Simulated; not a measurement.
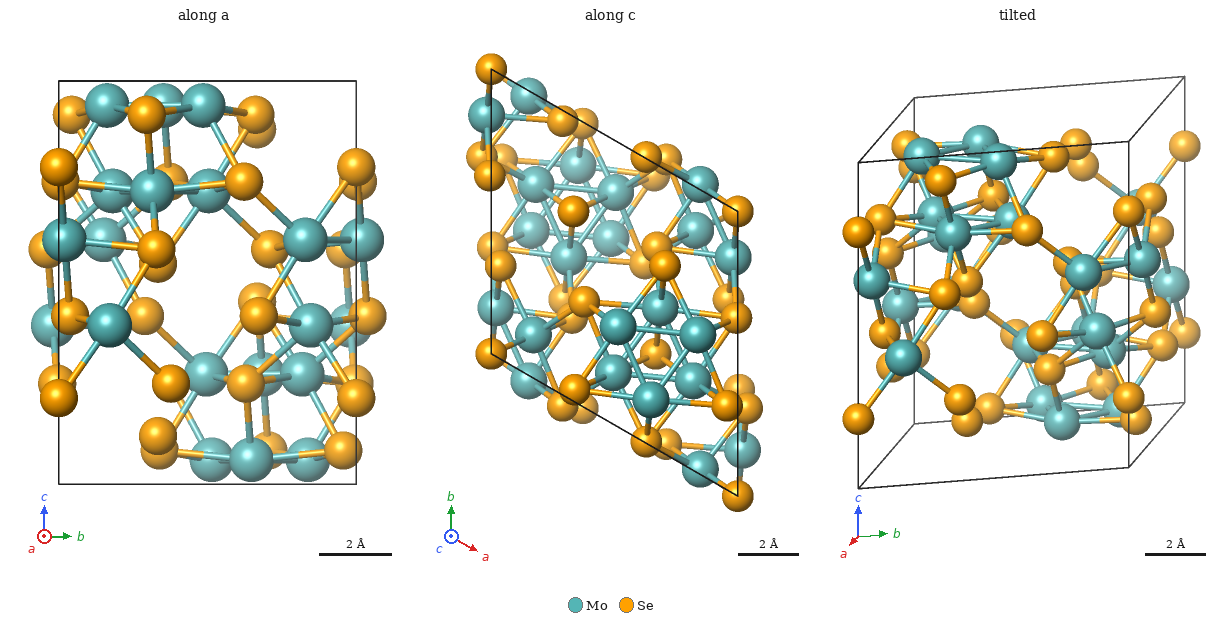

An orthographic ball-and-stick view of the structure, along the a axis, along the c axis and slightly off an axis. Thin lines show the conventional unit cell, with boundary atoms drawn in all their periodic places. Cell: a = 9.545 Å, b = 9.545 Å, c = 11.210 Å, α = 90.00°, β = 90.00°, γ = 120.00°.

- This is Mo$_{3}$Se$_{4}$.
- The structure has R-3 (No. 148) symmetry and a rhombohedral (trigonal R) lattice.
- There are 42 atoms in the cell: 18 Mo, 24 Se.
- Neighbours within bonding distance: Mo 7 and Se 3 to 4 (mean 3.8). Some metal-metal contacts may not be counted.

The initial geometry was a structure as deposited in the Crystallography Open Database. Earlier steps of the study, as a rule a relaxation of our own, may have changed the cell and positions, so they can lie some per cent off the listed ones. It went into a calculation with the program.

The r2SCAN single point behind this (14 atoms in its input) needed 56 s (wall time) on 4 threads of Intel Xeon Platinum 8259CL (Skylake/Cascade Lake), with a peak memory of 2.6 GiB. The host was shared with other jobs. The program was a development build.
